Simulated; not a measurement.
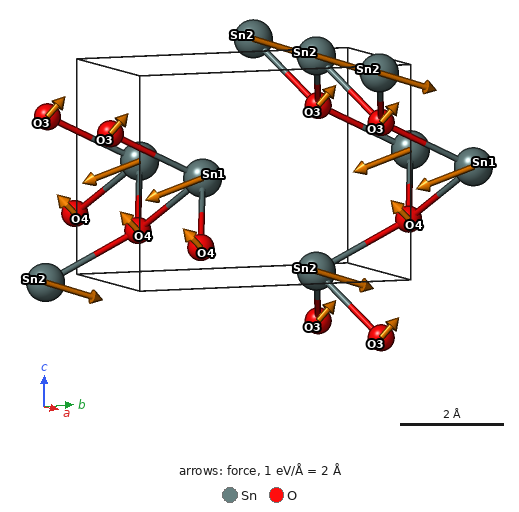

Starting geometry of a crystal of SnO (set up in Pmn2_1) (coarse preliminary run) with the computed forces as orange arrows. The picture is a ball-and-stick view of the cell of the calculation, seen slightly off an axis.

Theory: DFT r2SCAN, scalar-relativistic, plane waves, PAW.

The input:
```yaml
crystal:
  lattice:
    - [3.355005, 0.0, 0.0]
    - [0.0, 5.674104, 0.0]
    - [0.0, 0.0, 4.22197]
  atoms:
    - { symbol: Sn, position: [0.0, 0.231909, 0.513144] }
    - { symbol: Sn, position: [0.5, 0.768091, 0.013144] }
    - { symbol: O, position: [0.0, 0.89125, 0.736857] }
    - { symbol: O, position: [0.5, 0.10875, 0.236857] }
basis:
  ecutwfc: 500
kpoints:
  mp_grid: { grid: [6, 4, 6] }
hamiltonian:
  xc: r2scan
scf:
  occupations: { method: gaussian, width: 0.1 }
output:
  forces: true
  stress: true
  eigenvalues: true
relax:
  adjacent_minimum: "off"
  f_tol: 0.05
  max_steps: 70
  cell: { stress_tol: 0.5 }
```

Run as
```bash
dft run input.yaml --threads 2 --pin off --max-ram 5120MiB --backend cpu --events-out ev --progress --plain --runs-dir out
```

> Is this structure relaxed? If not, where do the atoms go?

It isn't relaxed: the largest force vector, on Sn atoms, is 0.64 eV/Å. The atoms end up moving mostly along the starting forces (cosine between the two patterns 0.87). The energy falls by 53.0 meV per cell of the calculation in 3 accepted moves (4 points after the start). The largest force component goes from 0.61 to 0.04 eV/Å. Pressure: −3.06 GPa at the start and −0.02 GPa at the end. The SCF was repeated once at an unchanged geometry on a basis and grid sized afresh for the cell, which shifted the energy by 0.3 meV per cell of the calculation at most. The largest moves relative to the cell, 0.067 Å, are those of O3 and O4. O3 goes along [0 3 1]. By element the largest moves are O 0.067 Å, Sn 0.062 Å. The volume changes by +1.3 %, with a 3.355 → 3.306 Å (−1.5 %), b 5.674 → 5.870 Å (+3.5 %), c 4.222 → 4.196 Å (−0.6 %). Among the contacts that change: Sn1–O3 2.151 → 2.113 Å, Sn1–O4 2.159 → 2.128 Å. The space group stays Pmn2_1 (No. 31).

Time and hardware: the r2SCAN cell relaxation behind this (4 atoms in its input) took 27 s of wall time on 2 threads of Intel Xeon 6975P-C (Granite Rapids), with a peak memory of 0.55 GiB. The host was shared, so the time is rough. The program was a development build.
